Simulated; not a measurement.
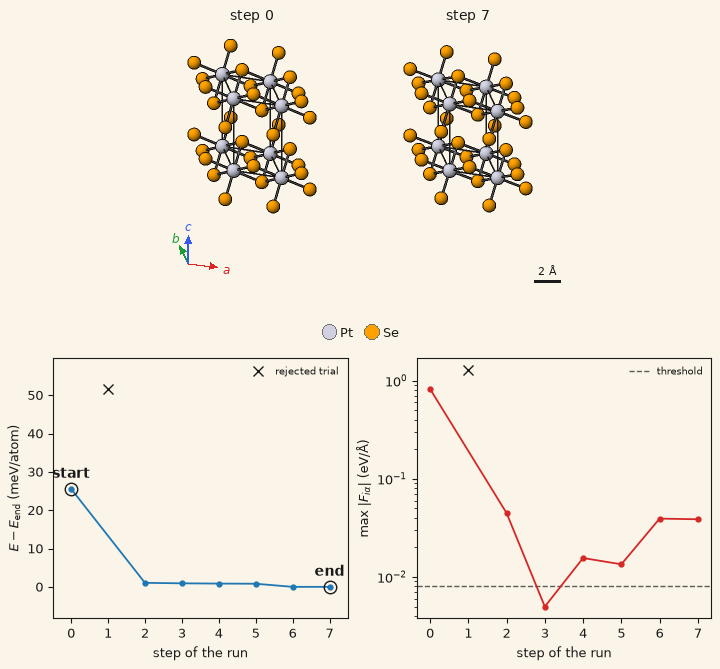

First and last geometry of a relaxation of crystalline PtSe2 (set up in P-3m1), with the history of the run. The picture is a ball-and-stick view of the cell of the calculation, seen from a free direction.

Level of theory: DFT PBE, scalar-relativistic, plane waves, PAW; settings changed.

Input file:
```yaml
crystal:
  lattice:
    - [3.8641062931, 0.0, 0.0]
    - [-1.9320531465, 3.3464142127, 0.0]
    - [0.0, 0.0, 6.3843095326]
  atoms:
    - { symbol: Pt, position: [0.0, 0.0, 0.0] }
    - { symbol: Se, position: [0.6666666667, 0.3333333333, 0.7912462308] }
    - { symbol: Se, position: [0.3333333333, 0.6666666667, 0.2087537692] }
basis:
  ecutwfc: 420
kpoints:
  mp_grid: { grid: [12, 11, 5] }
hamiltonian:
  xc: pbe
scf:
  occupations: { method: gaussian, width: 0.02 }
  max_iter: 50
output:
  forces: true
  eigenvalues: true
  stress: true
relax:
  adjacent_minimum: "off"
  f_tol: 0.008
  max_steps: 40
  cell: { stress_tol: 0.015, fix: [a, b, gamma] }
```

Command:
```bash
dft run input.yaml --threads 1 --pin off --max-ram 2560MiB --backend cpu --events-out ev --progress --plain --runs-dir out
```

Q: What do the curves and the structures tell?

A: The run was cut off at its time limit before the relaxation converged, so the last structure is only a point on the way. The input was poor on purpose: a mesh that breaks the symmetry. After 6 accepted moves (7 points after the start) the energy has fallen by 25.6 meV per atom. The largest force component goes from 0.82 to 0.039 eV/Å. The pressure goes from −6.12 to −2.55 GPa. The line search rejected the trial step at point 1 of the run, counted from 0. The largest moves relative to the cell, 0.010 Å, are those of Se2 and Se3. Se2 goes along −c. Pt stays in place. The drawn cell changes as follows: a = b unchanged at 3.864 Å, c 6.384 → 5.908 Å (−7.5 %); the volume changes by −7.5 %. Near-neighbour distances that change, for instance: Pt1–Se2 2.599 → 2.554 Å. Among the angles between lasting bonds that change: Se2–Pt1–Se3 83.9° → 81.7°, Pt1–Se3–Pt1 96.1° → 98.3°, Se2–Pt1–Se2 96.1° → 98.3°. The space group stays P-3m1 (No. 164).

Limits of the set-up: without a dispersion correction the spacing of layers or molecules that only dispersion holds together is unreliable.

The run behind this (3 atoms in its input) was stopped at its time limit after 6.7 min of wall time on one thread of Intel Xeon Platinum 8259CL (Skylake/Cascade Lake), with a peak memory of 0.83 GiB. The host was shared with other jobs. The program was a development build.
